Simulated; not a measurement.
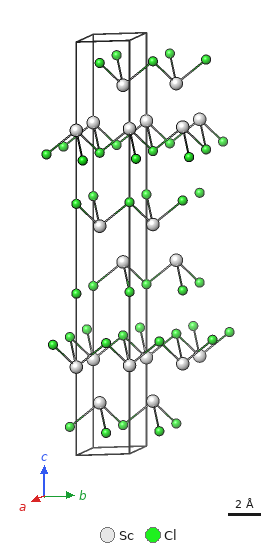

Reference structure: a symmetric starting cell of ScCl. The picture is a ball-and-stick view of the conventional cell (3 times the calculation's cell), repeated 1 × 2 × 1 with one cell outlined, seen slightly off an axis. Lengths and directions refer to the drawn axes.

All numbers below come from an electronic-structure code, DFT PBE, scalar-relativistic, plane waves, PAW. Settings: plane-wave cutoff 420 eV; k-point mesh 15 × 15 × 15; occupations gaussian; smearing width 0.1 eV; no spin polarisation.

Change: The cell is strained by +2.6 % along c and −3.4 % across it (volume −4.3 %) and atoms are displaced by up to 0.33 Å (root mean square over those that move 0.26 Å) relative to the cell: Cl3 0.15 Å along −c, Sc1 0.33 Å along +c. No relaxation follows. The starting cell wasn't computed here and needn't be at equilibrium, so the pressure needn't be due to the change alone.

Input
```yaml
crystal:
  lattice:
    - [1.6770951239, 0.9682713212, 9.1329468807]
    - [-1.6770951239, 0.9682713212, 9.1329468807]
    - [0.0, -1.9365426425, 9.1329468807]
  atoms:
    - { symbol: Sc, position: [0.2257326576, 0.2257326576, 0.2257326576] }
    - { symbol: Sc, position: [0.7742673424, 0.7742673424, 0.7742673424] }
    - { symbol: Cl, position: [0.3858839658, 0.3858839658, 0.3858839658] }
    - { symbol: Cl, position: [0.6141160342, 0.6141160342, 0.6141160342] }
basis:
  ecutwfc: 420
kpoints:
  mp_grid: { grid: [15, 15, 15] }
hamiltonian:
  xc: pbe
scf:
  occupations: { method: gaussian, width: 0.1 }
output:
  forces: true
  stress: true
  eigenvalues: true
```

Launched with:
```bash
dft run input.yaml --threads 1 --pin off --max-ram 1331MiB --backend cpu --events-out ev --progress --plain --runs-dir out
```

What is the effect?

Answer. Some distances before and after: Cl–Sc 2.593 → 2.455 Å. The space group stays R-3m (No. 166). The pressure is 6.1 GPa (not all of it need come from the change, since the unchanged cell can be under pressure at this level too). The principal stresses (compression positive) are 2.2 GPa along c and 8.1 GPa across it. The largest forces, 2.4 eV/Å, act on Sc1 and Sc2; on Sc1 it points along −c. The forces point partly back along the displacements (cosine −0.66).

The changed structure in the same view:

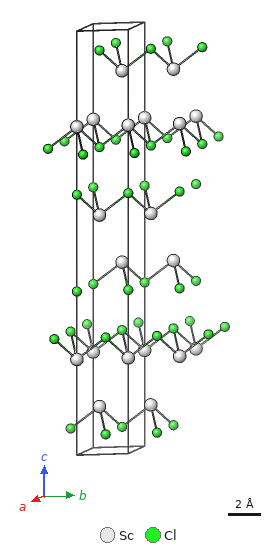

Cost: the PBE single point behind this (4 atoms in its input) needed 78 s of wall time on one thread (processor not recorded). The program was a development build.
